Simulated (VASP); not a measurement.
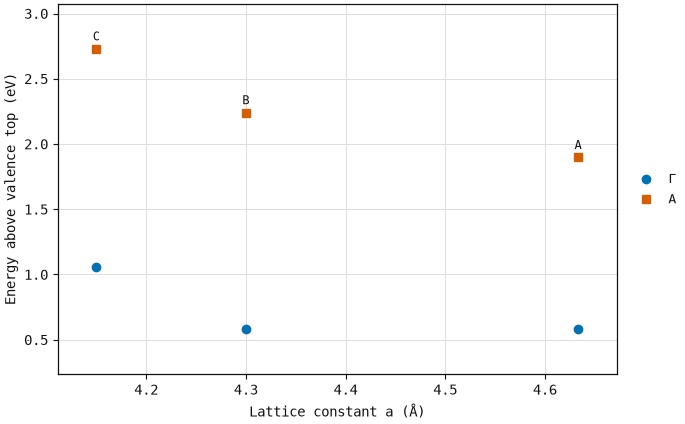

Lowest conduction level at each named k point, counted from the valence-band top at Γ, for three wurtzite crystals against the lattice constant, each in its database cell. All by VASP with PBEsol, without spin-orbit coupling, no moments; potentials: VASP PAW PBE potentials, release 64 (Cd, S); VASP PAW PBE potentials, release 64 (Cd, Se); VASP PAW PBE potentials, release 64 (Te, Cd).

Which letter is which compound? They are CdSe, CdS and CdTe.

A is CdTe; B is CdSe; C is CdS.

How does the value at Γ change from S to Te?

CdS 1.06, CdSe 0.58 and CdTe 0.59 eV: it falls by 0.47 eV overall, and CdSe and CdTe lie too close to rank.

With the valence top at Γ, which of these have their lowest conduction level there too?

CdS, CdSe and CdTe (direct among these points).

| compound | a (Å) | k mesh | Γ (eV) | A (eV) |
| --- | --- | --- | --- | --- |
| CdS | 4.150 | 7×7×4 | 1.06 | 2.73 |
| CdSe | 4.300 | 7×7×4 | 0.58 | 2.24 |
| CdTe | 4.633 | 7×7×4 | 0.59 | 1.90 |

The PAW data sets were made with another functional. LDA, GGA and most meta-GGA functionals understate gaps. Spin-orbit coupling is left out, which matters for Te and Se. The usual form of CdTe is zincblende. The cells aren't all at rest for this functional, so they lie at different pressures.

Timing: 3 timed runs behind this (PBEsol single point; inputs of 4 atoms) needed 60 to 88 s of wall time each, on one MPI rank of various Intel Xeon processors. Launch command: `mpirun -np 1 vasp_std > vasp.out`. The hosts were shared with other jobs, which can slow a run.
